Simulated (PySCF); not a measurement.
**A series of single points on InP**

System: InP (F-43m, 2 atoms in the cell).
Method: Kohn-Sham DFT of a periodic cell in Gaussian orbitals, PBEsol, DZVP-MOLOPT-SR/GTH-PBE, no spin polarisation (PySCF 2.14.0).

The 6 runs differ only in the geometry, by an even scaling of the cell at fixed fractional positions. The structure derives from an entry of the Crystallography Open Database.

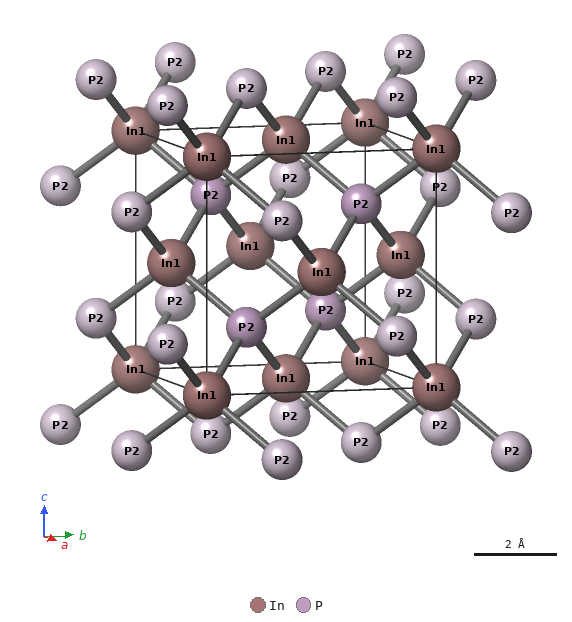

Figure 1. The structure of run 4 (ball-and-stick view of the cell 4 times as large as that of the calculation, set on its symmetry axes, seen slightly off an axis; neighbours outside the cell are drawn fainter; atoms are numbered from 1 in the order of the input). An atom can appear more than once, as a periodic image.

## Input of run 4
```python
import json
import numpy as np
from pyscf.pbc import gto, scf, dft, df
from pyscf.pbc.tools import pyscf_ase
from ase.spacegroup import crystal

atoms = crystal(['In', 'P'], [[0.0, 0.0, 0.0], [0.25, 0.25, 0.25]],
                spacegroup=216, setting=1, cellpar=[5.861, 5.861, 5.861, 90.0, 90.0, 90.0], primitive_cell=True)  # F-43m: In 4a, P 4c
cell = pyscf_ase.cell_from_ase(atoms)
cell.basis = {'In': 'DZVP-MOLOPT-SR-GTH-q13', 'P': 'DZVP-MOLOPT-SR-GTH-q5'}
cell.pseudo = {'In': 'GTH-PBE-q13', 'P': 'GTH-PBE-q5'}
cell.ke_cutoff = 93  # hartree
cell.exp_to_discard = 0.02
cell.precision = 1e-08
cell.max_memory = 5880  # MB
cell.verbose = 4
cell.build()

res = {}
kpts = cell.make_kpts([3, 3, 3])
mf = dft.KRKS(cell, kpts, xc='pbesol')
mf = mf.multigrid_numint()
mf = mf.smearing(sigma=0.00183747, method='fermi')  # hartree
mf.conv_tol = 1e-07
mf.max_cycle = 60

atoms.calc = pyscf_ase.PySCF(method=mf)
print('ASE energy = %.8f eV' % atoms.get_potential_energy())
mf = atoms.calc.method_scan
res.update(converged=bool(mf.converged), e_tot=mf.e_tot, nelec=cell.nelectron, nao=cell.nao, mesh=list(map(int, cell.mesh)), a=cell.lattice_vectors().tolist(), coords=cell.atom_coords().tolist(),
           mo_energy=[np.real(x).tolist() for x in mf.mo_energy], mo_occ=[np.real(x).tolist() for x in mf.mo_occ])
res.update(e_free=mf.e_free, e_zero=mf.e_zero)
res.update(kpts=cell.get_scaled_kpts(kpts).tolist())
res['parts'] = {k: float(np.real(v)) for k, v in mf.scf_summary.items() if np.isscalar(v)}
json.dump(res, open('results.json', 'w'))
if not mf.converged:
    raise SystemExit('SCF not converged')

print('levels (eV)')
for i, kp in enumerate(res['kpts'][:40]):
    print('k %7.4f %7.4f %7.4f  ' % tuple(kp), ' '.join('%.3f' % (x * 27.211386) for x in res['mo_energy'][i][:14]))

# Mulliken populations
dm, s = np.asarray(mf.make_rdm1()), np.asarray(mf.get_ovlp())
sites = cell.aoslice_by_atom()[:, 2:]
tot = np.einsum('kij,kji->i', dm, s).real / len(kpts)
res['mulliken'] = [cell.atom_charge(i) - tot[a0:a1].sum() for i, (a0, a1) in enumerate(sites)]
print('Mulliken charges', np.round(res['mulliken'], 5))
res['done'] = True
json.dump(res, open('results.json', 'w'))
```

Command:
```bash
OMP_NUM_THREADS=4 python -u run.py > log
```

Lattice vectors (Å) and fractional positions of run 4:
```
   0.000000    2.930500    2.930500
   2.930500    0.000000    2.930500
   2.930500    2.930500    0.000000
In  0.000000  0.000000  0.000000
P   0.250000  0.250000  0.250000
```

Run 3 has the same physical settings and fractional positions; its lattice vectors (Å) are:
```
   0.000000    2.910832    2.910832
   2.910832    0.000000    2.910832
   2.910832    2.910832    0.000000
```

## Results, with one run withheld

| run | volume per atom (Å³) | free energy per atom, from the lowest run given (meV) | gap on the mesh (eV) |
| --- | --- | --- | --- |
| 1 | 23.657 | 55.09 | 0.87 |
| 2 | 24.160 | 33.52 | 0.76 |
| 3 | 24.663 | ? | ? |
| 4 | 25.167 | 7.69 | 0.54 |
| 5 | 25.670 | 1.21 | 0.43 |
| 6 | 26.173 | 0.00 | 0.33 |

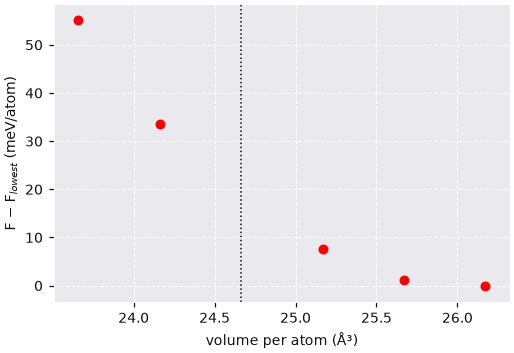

Figure 2. Free energy per atom of the runs given; the dotted line marks run 3.

Fit the runs given and predict run 3.

A cubic polynomial in V^(−2/3) (the Birch–Murnaghan form), fitted to the 5 runs given, misses them by at most 0.31 meV per atom. With x = V^(−2/3) − 0.11716 Å⁻², it reads F = 11.617 + 6548.2 x + 9.1349e+05 x² − 27291 x³ (meV per atom). At run 3 it gives 17.95 meV per atom, and the run itself gives 17.93. The fit has its minimum at 26.126 Å³ per atom, where V d²F/dV² gives 64.3 GPa: the bulk modulus at this level, since symmetry fixes the shape and the positions. The gap on the mesh goes, without turning, from 0.87 eV in run 1 to 0.33 eV in run 6; run 3 has 0.65 eV. These are gaps of this functional on this mesh, which can miss the band edges; they aren't the measured gap.

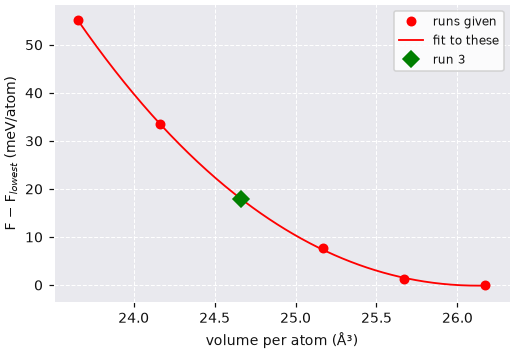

Figure 3. The fit and the withheld run.

## Output, shortened to warnings, some set-up lines, iterations and results (run 3)
```
[...]
cycle= 1 E= -62.790250429832  delta_E= 0.0178  |g|= 0.561  |ddm|= 12.7
cycle= 2 E= -62.7895459884926  delta_E= 0.000704  |g|= 0.625  |ddm|=    3
cycle= 3 E= -62.795541140367  delta_E= -0.006  |g|= 0.0777  |ddm|= 1.68
cycle= 4 E= -62.7956447062902  delta_E= -0.000104  |g|= 0.00208  |ddm|= 0.196
cycle= 5 E= -62.7956448575596  delta_E= -1.51e-07  |g|= 8.39e-05  |ddm|= 0.00715
cycle= 6 E= -62.795644856775  delta_E= 7.85e-10  |g|= 6.48e-06  |ddm|= 0.000228
    sigma = 0.00183747  Optimized mu = 0.28722119868  entropy = 0.00289912793055
nelec by numeric integration = 17.999999999995495
    Total E(T) = -62.7956448566108  Free energy = -62.7956501836714  E0 = -62.7956475201411
Extra cycle  E= -62.7956448566108  delta_E= 1.64e-10  |g|= 7.64e-06  |ddm|= 3.84e-05
converged SCF energy = -62.7956448566108
ASE energy = -1708.75653257 eV
levels (eV)
k  0.0000  0.0000  0.0000   -6.876 -6.876 -6.876 -6.711 -6.711 -4.273 7.463 7.463 7.463 8.113 11.413 11.413 11.413 17.876
k -0.0000 -0.0000  0.3333   -6.971 -6.841 -6.841 -6.703 -6.703 -3.109 2.678 6.616 6.616 8.988 12.298 12.298 13.805 17.441
k -0.0000 -0.0000  0.6667   -6.971 -6.841 -6.841 -6.703 -6.703 -3.109 2.678 6.616 6.616 8.988 12.298 12.298 13.805 17.441
k  0.0000  0.3333  0.0000   -6.971 -6.841 -6.841 -6.703 -6.703 -3.109 2.678 6.616 6.616 8.988 12.298 12.298 13.805 17.441
k -0.0000  0.3333  0.3333   -7.028 -6.791 -6.790 -6.752 -6.681 -2.716 2.838 5.411 5.411 9.280 10.250 15.218 15.218 15.621
k -0.0000  0.3333  0.6667   -7.024 -6.809 -6.789 -6.726 -6.697 -1.910 1.729 3.818 5.659 9.924 12.624 14.438 14.632 15.931
k  0.0000  0.6667  0.0000   -6.971 -6.841 -6.841 -6.703 -6.703 -3.109 2.678 6.616 6.616 8.988 12.298 12.298 13.805 17.441
k  0.0000  0.6667  0.3333   -7.024 -6.809 -6.789 -6.726 -6.697 -1.910 1.729 3.818 5.659 9.924 12.624 14.438 14.632 15.931
k -0.0000  0.6667  0.6667   -7.028 -6.791 -6.790 -6.752 -6.681 -2.716 2.838 5.411 5.411 9.280 10.250 15.218 15.218 15.621
k  0.3333  0.0000  0.0000   -6.971 -6.841 -6.841 -6.703 -6.703 -3.109 2.678 6.616 6.616 8.988 12.298 12.298 13.805 17.441
k  0.3333 -0.0000  0.3333   -7.028 -6.791 -6.790 -6.752 -6.681 -2.716 2.838 5.411 5.411 9.280 10.250 15.218 15.218 15.621
k  0.3333 -0.0000  0.6667   -7.024 -6.809 -6.789 -6.726 -6.697 -1.910 1.729 3.818 5.659 9.924 12.624 14.438 14.632 15.931
k  0.3333  0.3333  0.0000   -7.028 -6.791 -6.790 -6.752 -6.681 -2.716 2.838 5.411 5.411 9.280 10.250 15.218 15.218 15.621
k  0.3333  0.3333  0.3333   -6.971 -6.841 -6.841 -6.703 -6.703 -3.109 2.678 6.616 6.616 8.988 12.298 12.298 13.805 17.441
k  0.3333  0.3333  0.6667   -7.024 -6.809 -6.788 -6.726 -6.697 -1.910 1.729 3.818 5.659 9.924 12.624 14.438 14.632 15.931
k  0.3333  0.6667  0.0000   -7.024 -6.809 -6.789 -6.726 -6.697 -1.910 1.729 3.818 5.659 9.924 12.624 14.438 14.632 15.931
k  0.3333  0.6667  0.3333   -7.024 -6.809 -6.788 -6.726 -6.697 -1.910 1.729 3.818 5.659 9.924 12.624 14.438 14.632 15.931
k  0.3333  0.6667  0.6667   -7.024 -6.809 -6.788 -6.726 -6.697 -1.910 1.729 3.818 5.659 9.924 12.624 14.438 14.632 15.931
k  0.6667  0.0000  0.0000   -6.971 -6.841 -6.841 -6.703 -6.703 -3.109 2.678 6.616 6.616 8.988 12.298 12.298 13.805 17.441
[...]
```

Cost: 6 timed runs behind this (inputs of 2 atoms) took 5.9 to 7 min of wall time each (median 6.4 min), on 4 threads of Intel Xeon at 2.5 GHz (Skylake/Cascade Lake). The hosts were shared, so the times are rough.
